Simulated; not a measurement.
# What a change does: single-point calculation on Ta

System: Ta (Im-3m, 1 atom in the cell).
Method of run 1: DFT, PBE, plane waves, PAW, no spin polarisation.

The structure derives from a Materials Project entry. Text and figures count atoms from 1; the logs count them from 0 in places.

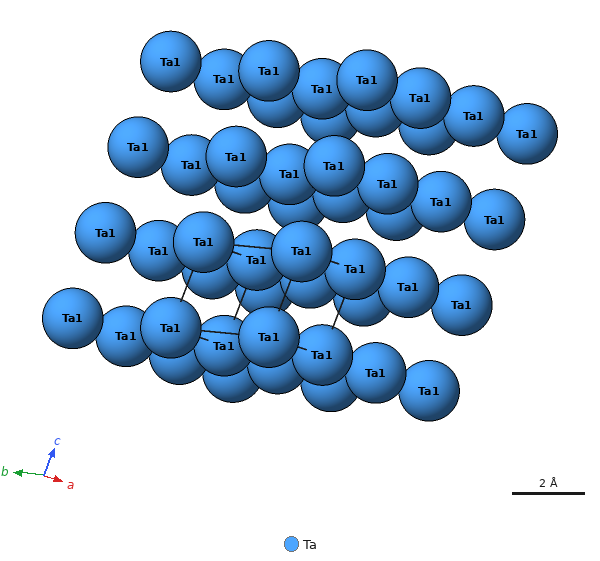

**Figure 1.** The structure as given in the input (spheres-only view of the cell of the calculation, repeated 3 × 2 × 3, seen at an oblique angle; atoms are numbered from 1 in the order of the input).

### Input, run 1
```yaml
crystal:
  lattice:
    - [-1.6334561038, 1.6334561038, 1.6334561038]
    - [1.6334561038, -1.6334561038, 1.6334561038]
    - [1.6334561038, 1.6334561038, -1.6334561038]
  atoms:
    - { symbol: Ta, position: [0.0, 0.0, 0.0] }
basis:
  ecutwfc: 420
kpoints:
  mp_grid: { grid: [18, 18, 18] }
hamiltonian:
  xc: pbe
scf:
  occupations: { method: tetrahedron }
  initial_density: { chi_scale: 0.1 }
output:
  forces: true
  eigenvalues: true
  stress: true
```

Command:
```bash
dft run input.yaml --threads 1 --pin off --max-ram 2560MiB --backend cpu --events-out ev --progress --plain --runs-dir out
```

Hardware: 1 thread of Intel Xeon @ 2.50GHz (Skylake/Cascade Lake), 32 GiB of memory available, shared host.

### Output, shortened to warnings, some set-up lines, iterations and results (run 1)
```
Warning: output.forces, output.stress, relax.cell or npt_langevin: where a Kohn–Sham band that disperses or a degenerate level is filled in part under the method tetrahedron, the forces or the stress that this run publishes need not agree with its energy (scf.occupations.method in the input reference, under Limitations); prefer a smearing scheme for the forces or the stress
Basis set: ecut = 420 eV, 321 PW (Γ), exchange–correlation on 40×40×40 points (8 copies of the dense FFT grid, shifted against one another)
Symmetry: 48 space group operations
k-points: 195 of 5832
Initial density: superposition of atomic densities (chi_scale 0.1, normalization cell)
[...]
SCF iter   1: F=—  HF=-9932.300347 eV  |F-HF|=—  |Δ(HF+E_count)|=         —  Δρ=4.11e-2  dr2=2.72e-1  ethr=3.10e-3  ⟨swp⟩=6.0  Hψ=11765  notcnv=0
SCF iter   2: F=—  HF=-9932.219202 eV  |F-HF|=—  |Δ(HF+E_count)|=   8.11e-2  Δρ=1.63e-2  dr2=2.23e-2  ethr=2.10e-3  ⟨swp⟩=2.5  Hψ=4913  notcnv=0  defer=47
SCF iter   3: F=—  HF=-9932.224131 eV  |F-HF|=—  |Δ(HF+E_count)|=   4.93e-3  Δρ=4.12e-3  dr2=9.93e-4  ethr=1.72e-4  ⟨swp⟩=2.4  Hψ=3453  notcnv=0  defer=47
SCF iter   4: F=—  HF=-9932.224810 eV  |F-HF|=—  |Δ(HF+E_count)|=   6.79e-4  Δρ=1.66e-4  dr2=1.43e-6  ethr=7.64e-6  ⟨swp⟩=2.1  Hψ=3010  notcnv=0  defer=47
SCF iter   5: F=—  HF=-9932.224818 eV  |F-HF|=—  |Δ(HF+E_count)|=   7.85e-6  Δρ=3.52e-5  dr2=5.49e-8  ethr=7.69e-10  ⟨swp⟩=5.7  Hψ=7965  notcnv=0
SCF iter   6: F=-9932.224818 eV  HF=-9932.224818 eV  |F-HF|=1.44e-9  |Δ(HF+E_count)|=   3.82e-7  Δρ=6.37e-6  dr2=2.32e-9  ethr=4.22e-10  ⟨swp⟩=2.0  Hψ=8989  notcnv=0
SCF 1 converged in 6 iterations: F = -9932.224818 eV  dr2 = 2.32e-9
SCF converged after 6 iterations
Stability not checked: this state was not tested for a lower state beside it, because cold or Methfessel-Paxton smearing, or corrected tetrahedra, fill the levels in a way that the test cannot read (fill_not_monotonic; see scf.lower_state_search)
Free energy (F): -9932.224818 eV
Harris-Foulkes:  -9932.224818 eV  (|F-HF|=1.44e-9)
Internal energy: -9932.224802 eV  (E = F + TS)
E sigma→0 (E₀):  -9932.224818 eV
Entropy (-TS):   -0.000016 eV (-0.016 meV/atom)
Fermi energy:    19.325309 eV
--- Per-component energies (eV) ---
  E_band       = -93.902602
  E_kinetic    = 367.464183
  E_local      = -528.692534  (includes V_loc(G=0)·N_el)
  E_nonlocal   = 15.282755
  E_hartree    = 185.070237
  E_xc         = -218.990011
  E_vxc        = -204.757105  (∫ρ·V_xc dr)
  E_paw        = -8396.917513  (= ΣΔE_a)
  E_vpaw       = -113.339920  (= ΣTr[D̂ρ^β])
  E_aug_tail   = 0.000150  (compensation charges beyond the density's cutoff)
  E_ewald      = -1355.442069
  E_smearing   = -0.000016  (= −TS)
  E_closure    = 0.000000  (closes the sum)
  Σ components = -9932.224818   (vs F -9932.224818, Δ=0.00e0)
--- Forces (eV/Å), atoms counted from 1 ---
  atom   1  Ta    -0.00000000     0.00000000     0.00000000
  max |Σ_I F_I| component: 2.26e-32 eV/Å
--- Stress (GPa, compression-positive) ---
       10.223742       0.000000      -0.000000
       -0.000000      10.223742      -0.000000
        0.000000      -0.000000      10.223742
  P = ⅓ Tr σ = 10.2237 GPa (102.237 kbar)
```

The input of run 2 differs as follows (lines with − go, lines with + come):
```diff
-    - [-1.6334561038, 1.6334561038, 1.6334561038]
-    - [1.6334561038, -1.6334561038, 1.6334561038]
-    - [1.6334561038, 1.6334561038, -1.6334561038]
+    - [-1.5769248054, 1.5769248054, 1.5769248054]
+    - [1.5769248054, -1.5769248054, 1.5769248054]
+    - [1.5769248054, 1.5769248054, -1.5769248054]
-  occupations: { method: tetrahedron }
-  initial_density: { chi_scale: 0.1 }
+  occupations: { method: methfessel_paxton, width: 0.005 }
+  algorithm: density_mixing
```

How does run 2 compare with run 1?

With the same functional and potentials, run 2 lies 259.8 meV per atom higher (other lines of the input change too). The pressure goes from 10.22 to 40.11 GPa. The volume per atom goes from 17.43 to 15.69 Å³. The SCF takes 4 iterations against 6. The two runs start from different initial densities, which also moves the count.

### Output, shortened to warnings, some set-up lines, iterations and results (run 2)
```
Basis set: ecut = 420 eV, 321 PW (Γ), exchange–correlation on 40×40×40 points (8 copies of the dense FFT grid, shifted against one another)
Symmetry: 48 space group operations
k-points: 195 of 5832
Initial density: superposition of atomic densities (neutral atoms: chi_scale 0, normalization atom), corrected by the library's trained network
[...]
SCF iter   1: F=—  HF=-9931.965367 eV  |F-HF|=—  |Δ(HF+E_count)|=         —  Δρ=3.25e-3  dr2=1.07e-3  ethr=1.77e-3  ⟨swp⟩=6.1  Hψ=12398  notcnv=0
SCF iter   2: F=—  HF=-9931.964992 eV  |F-HF|=—  |Δ(HF+E_count)|=   3.75e-4  S|Δr|=    0.00e0  Δρ=1.10e-3  dr2=5.40e-5  ethr=8.22e-6  ⟨swp⟩=2.3  Hψ=5083  notcnv=0  defer=96
SCF iter   3: F=—  HF=-9931.965027 eV  |F-HF|=—  |Δ(HF+E_count)|=   3.50e-5  S|Δr|=    0.00e0  Δρ=4.17e-4  dr2=7.08e-6  ethr=4.15e-7  ⟨swp⟩=2.3  Hψ=3067  notcnv=0  defer=96
SCF iter   4: F=-9931.965035 eV  HF=-9931.965035 eV  |F-HF|=3.85e-9  |Δ(HF+E_count)|=   7.90e-6  S|Δr|=    0.00e0  Δρ=2.30e-5  dr2=4.32e-8  ethr=7.69e-10  ⟨swp⟩=5.3  Hψ=9201  …
SCF 1 converged in 4 iterations: F = -9931.965035 eV  dr2 = 4.32e-8
SCF converged after 4 iterations
Stability not checked: this state was not tested for a lower state beside it, because cold or Methfessel-Paxton smearing, or corrected tetrahedra, fill the levels in a way that the test cannot read (fill_not_monotonic; see scf.lower_state_search)
Free energy (F): -9931.965035 eV
Harris-Foulkes:  -9931.965035 eV  (|F-HF|=3.85e-9)
Internal energy: -9931.965028 eV  (E = F + TS)
E sigma→0 (E₀):  -9931.965033 eV
Entropy (-TS):   -0.000006 eV (-0.006 meV/atom)
Fermi energy:    21.723138 eV
--- Per-component energies (eV) ---
  E_band       = -61.831564
  E_kinetic    = 372.006055
  E_local      = -467.413833  (includes V_loc(G=0)·N_el)
  E_nonlocal   = 16.715789
  E_hartree    = 168.982480
  E_xc         = -220.489035
  E_vxc        = -206.757421  (∫ρ·V_xc dr)
  E_paw        = -8397.733209  (= ΣΔE_a)
  E_vpaw       = -114.349121  (= ΣTr[D̂ρ^β])
  E_aug_tail   = 0.000141  (compensation charges beyond the density's cutoff)
  E_ewald      = -1404.033415
  E_smearing   = -0.000006  (= −TS)
  E_closure    = 0.000000  (closes the sum)
  Σ components = -9931.965035   (vs F -9931.965035, Δ=0.00e0)
--- Forces (eV/Å), atoms counted from 1 ---
  atom   1  Ta     0.00000000    -0.00000000     0.00000000
  max |Σ_I F_I| component: 4.52e-32 eV/Å
--- Stress (GPa, compression-positive) ---
       40.109848       0.000000       0.000000
        0.000000      40.109848      -0.000000
        0.000000      -0.000000      40.109848
  P = ⅓ Tr σ = 40.1098 GPa (401.098 kbar)
```

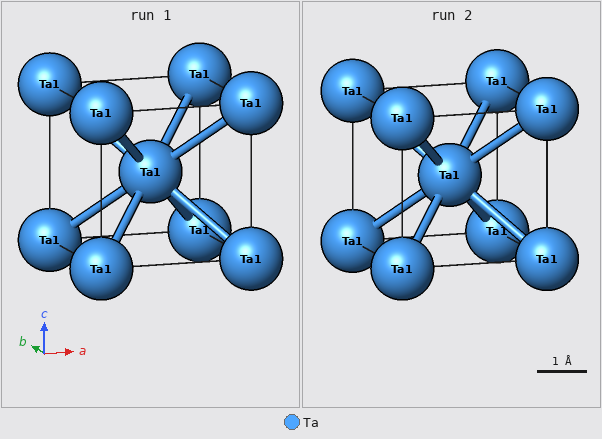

**Figure 2.** The two input geometries at one scale (ball-and-stick view of the cell 2 times as large as that of the calculation, set on its symmetry axes, seen slightly off an axis). The atoms keep their places relative to the cell (all moves are under 0.005 Å). Cell: a = b = c 3.267 → 3.154 Å (−3.5 %). Volume −10.0 %. Among the contacts that change: Ta1–Ta1 2.829 → 2.731 Å.

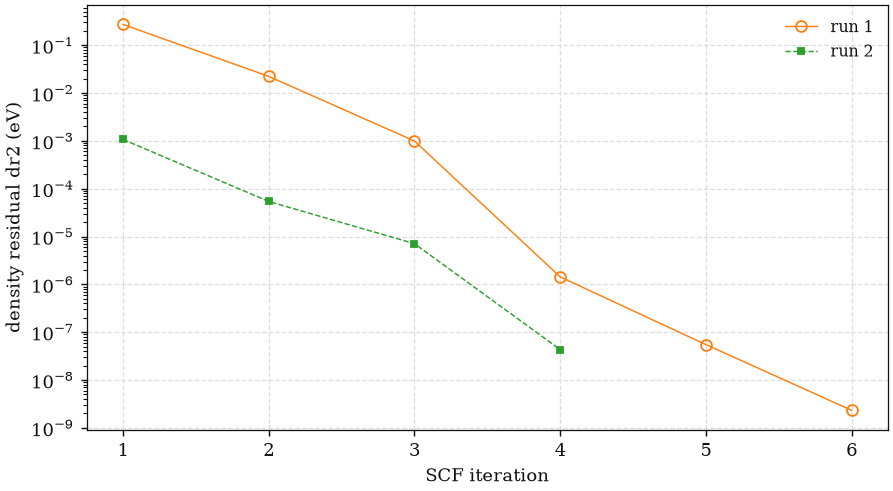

**Figure 3.** Convergence of the two runs: density residual dr2 against the SCF iteration. Run 1 takes 6 iterations in all, and run 2 takes 4.

### The two runs side by side

```tsv
quantity	run 1	run 2
outcome	converged	converged
free energy per atom (eV)	−9932.2248	−9931.9650
gap on the mesh (eV)	0.00	0.00
pressure (GPa)	10.22	40.11
volume per atom (Å³)	17.43	15.69
largest force (eV/Å)	0.000	0.000
SCF iterations	6	4
irreducible k-points	195	195
plane waves at Γ	321	321
wall time (shared host)	2.4 s	1.8 s
```

For both runs: Spin–orbit coupling is left out, which matters for Ta. For run 1: Warnings: forces and stress from tetrahedron occupations may miss the slope of the energy. The cell is under a pressure of 10.2 GPa at this level, so it is not at its volume of zero pressure. For run 2: The cell is under a pressure of 40 GPa at this level, so it is not at its volume of zero pressure.
